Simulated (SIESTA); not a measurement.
**Re: 7 runs along one coordinate**

System: Re (P6₃/mmc, 2 atoms in the cell).
Method: Kohn-Sham DFT of a periodic cell, LDA, PseudoDojo 0.4 standard, converted to PSML, no spin polarisation (SIESTA 5.4.2).

The 7 runs differ only in the geometry, by an even scaling of the cell at fixed fractional positions. The structure derives from an entry of the Crystallography Open Database.

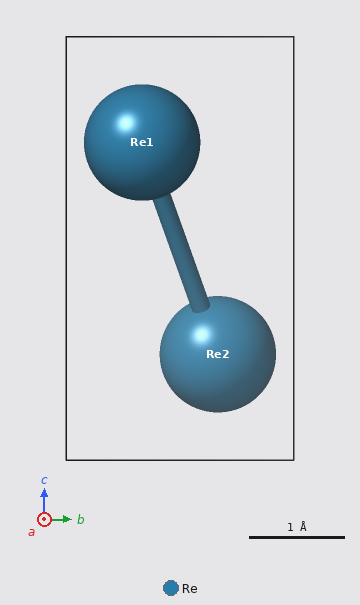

Figure 1. The structure of run 4 (ball-and-stick view of the cell of the calculation, along the a axis; atoms are numbered from 1 in the order of the input). An atom can appear more than once, as a periodic image.

## Input of run 4
```
SystemName                      Rhenium
SystemLabel                     Re
NumberOfSpecies                 1
NumberOfAtoms                   2
%block ChemicalSpeciesLabel
  1  75 Re
%endblock ChemicalSpeciesLabel

LatticeConstant                 1.0 Ang
%block LatticeVectors
     2.7608000000     0.0000000000     0.0000000000
    -1.3804000000     2.3909229348     0.0000000000
     0.0000000000     0.0000000000     4.4582000000
%endblock LatticeVectors
AtomicCoordinatesFormat         Fractional
%block AtomicCoordinatesAndAtomicSpecies
     0.6666666667     0.3333333333     0.7500000000  1  Re
     0.3333333333     0.6666666667     0.2500000000  1  Re
%endblock AtomicCoordinatesAndAtomicSpecies

%block kgrid.MonkhorstPack
   11   0   0  0.0
    0  11   0  0.0
    0   0   6  0.0
%endblock kgrid.MonkhorstPack
XC.Functional                   LDA
XC.Authors                      PW92
PAO.BasisSize                   DZP
PAO.EnergyShift                 0.003 Ry
Mesh.Cutoff                     800 Ry
OccupationFunction              FD
ElectronicTemperature           0.05 eV
MaxSCFIterations                120
SCF.MustConverge                false
SCF.Mixer.Method                Pulay
SCF.Mixer.Weight                0.25
SCF.Mixer.History               8
SCF.DM.Tolerance                5.0e-05
SCF.H.Tolerance                 1.0e-03 eV
WriteForces                     true
Charge.Mulliken                 end
BandLinesScale                  ReciprocalLatticeVectors
%block BandLines
    1    0.000000   0.000000   0.000000  \Gamma
   11    0.500000   0.000000   0.000000  M
    7    0.333333   0.333333   0.000000  K
   13    0.000000   0.000000   0.000000  \Gamma
    6    0.000000   0.000000   0.500000  A
   11    0.500000   0.000000   0.500000  L
    7    0.333333   0.333333   0.500000  H
   13    0.000000   0.000000   0.500000  A
    1    0.500000   0.000000   0.500000  L
    6    0.500000   0.000000   0.000000  M
    1    0.333333   0.333333   0.000000  K
    6    0.333333   0.333333   0.500000  H
%endblock BandLines
%block PAO.Basis
  Re 5
  n=5 0 2
    2.955 0.000
  n=6 0 2
    7.239 0.000
  n=5 1 2
    3.532 0.000
  n=6 1 1
    7.239
  n=5 2 2
    6.217 0.000
%endblock PAO.Basis
```

Command:
```bash
siesta < Re.fdf > Re.out 2>&1
```

Run 5 has the same physical settings and fractional positions; its lattice vectors (Å) are:
```
   2.779084    0.000000    0.000000
  -1.389542    2.406757    0.000000
   0.000000    0.000000    4.487725
```

## Results, with one run withheld

```csv
run,volume per atom (Å³),"free energy per atom, from the lowest run given (meV)",pressure (GPa)
1,13.831,36.60,19.92
2,14.125,9.49,9.83
3,14.420,0.00,0.76
4,14.714,6.15,−7.30
5,15.008,?,?
6,15.303,59.09,−20.98
7,15.597,103.15,−26.79
```

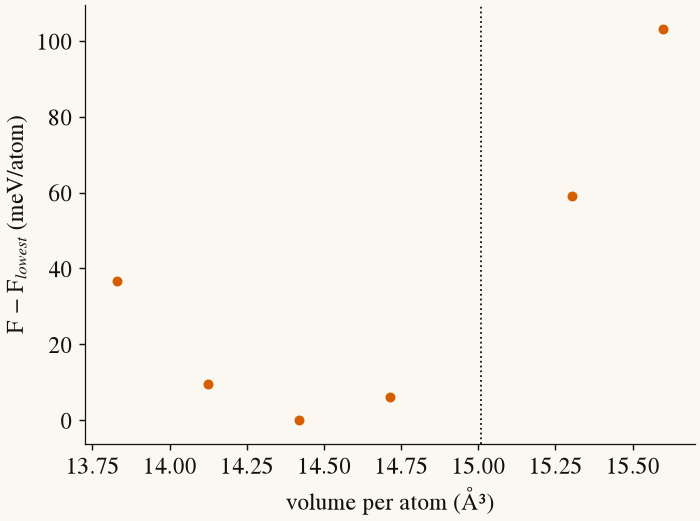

Figure 2. Free energy per atom of the runs given; the dotted line marks run 5.

Fit the runs given and predict run 5.

A cubic polynomial in V^(−2/3) (the Birch–Murnaghan form), fitted to the 6 runs given, misses them by at most 0.05 meV per atom. With x = V^(−2/3) − 0.16707 Å⁻², it reads F = 3.3208 − 4480.8 x + 1.4708e+06 x² + 1.8428e+06 x³ (meV per atom). At run 5 it gives 26.28 meV per atom, and the run itself gives 26.31. The slope of the fit gives a pressure −dF/dV of −14.53 GPa there, and the run prints −14.57 GPa. The fit has its minimum at 14.446 Å³ per atom, where V d²F/dV² gives 414 GPa. Cell shape and fractional positions are held, so this is the stiffness under even scaling; the relaxed bulk modulus wasn't computed.

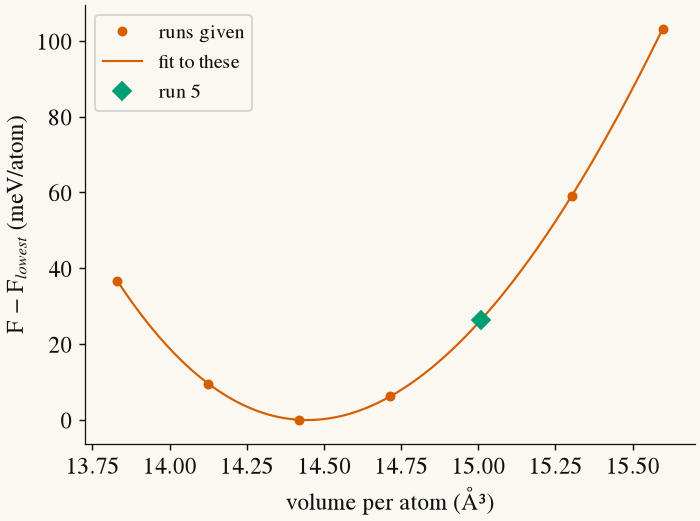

Figure 3. The fit and the withheld run.

## Some lines of the output (run 5)
```
[...]
outcell: Cell volume (Ang**3)        :     30.0165
stepf: Fermi-Dirac step function
siesta: Etot    =     -4725.759027
siesta: FreeEng =     -4725.772131
        iscf     Eharris(eV)        E_KS(eV)     FreeEng(eV)     dDmax    Ef(eV) dHmax(eV)
siesta: E_KS(eV) =            -4727.0454
siesta: E_KS - E_eggbox =     -4727.0454
siesta: Etot    =     -4727.045428
siesta: FreeEng =     -4727.059774
siesta:         Fermi =      -4.480668
siesta: Cell volume =         30.016513 Ang**3
    Orbital volume contribution        =           1.965493 eV
```

Notes: Points of doubt noted for this run: mulliken charges mean little with such far-reaching orbitals. Spin–orbit coupling is left out, which matters for Re. With a small basis of atomic orbitals these values can differ much from converged plane-wave results.

Wall times with 2 atoms in the input: LDA single point (6 runs), 40 to 47 s each; LDA band structure, 44 s. They ran on one thread of Intel Xeon 6975P-C (Granite Rapids). Launch command of the longest: `siesta Re.fdf > Re.out 2>&1`. This isn't a like-for-like benchmark. The hosts were shared with other jobs.
